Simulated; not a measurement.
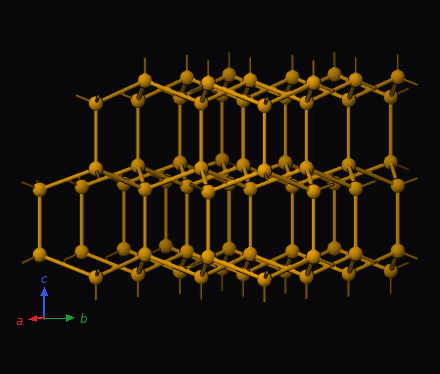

A cut-out of a periodic net derived from a crystal structure. Nodes are coloured by topological kind. Short stubs are edges that leave the cut-out.

Question: What net is this?

Answer: A uninodal 4-connected, three-periodic net. It is the lon net, known from lonsdaleite, wurtzite and tridymite.

Question: Give point symbol and coordination sequence.

Answer: 6^6, sequence 4, 12, 25, 44.

Origin of the net. SiC (space group P6_3mc, No. 186): the end point of a relaxation with DFT PBE, scalar-relativistic, plane waves, PAW. Bonds are taken as C–Si below 2.1 Å; no other contact counts. Atoms with one bond or none are removed and atoms with two bonds are replaced by edges, until no such atom is left. Si and C are 4-connected nodes.

Cost: a run of the PBE cell relaxation behind this (4 atoms in its input) took 14 s on one thread of Arm Neoverse V1. The host was shared with other jobs. The program was a development build.
